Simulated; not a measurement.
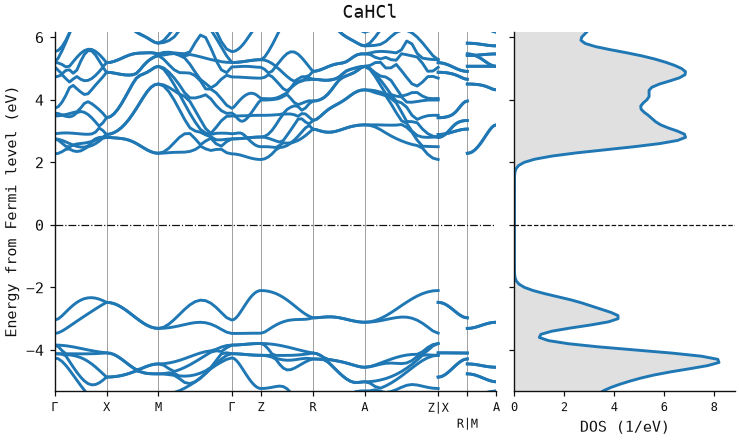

Band structure and density of states. Energies are counted from the Fermi level. The DOS curve is built from the levels of the k mesh with Gaussians 0.55 eV wide, which also blur the band edges; ripples of that width can come from the mesh.

System: CaHCl, space group P4/nmm, 6 atoms in the cell; a = 3.851 Å, c = 6.861 Å (tetragonal axes).

Level of theory: PBEsol, built-in PAW, no spin polarisation, no spin-orbit coupling, 7×7×4 k mesh, 420 eV cutoff.

**Metal, semiconductor or insulator, and what is the gap?**

The material is gapped. The gap along this path is 4.19 eV and direct: both edges lie at Z.

**How much do the top valence band and the lowest conduction band disperse along the path?**

The top valence band spans 1.2 eV and the lowest conduction band 1.1 eV.

The PAW data sets were made with another functional. LDA, GGA and most meta-GGA functionals understate gaps.

Timing: the PBEsol band structure behind this (6 atoms in its input) took 14 s of wall time on 2 threads of Arm Neoverse N1, with a peak memory of 0.44 GiB. The host was shared, and the program was a development build.
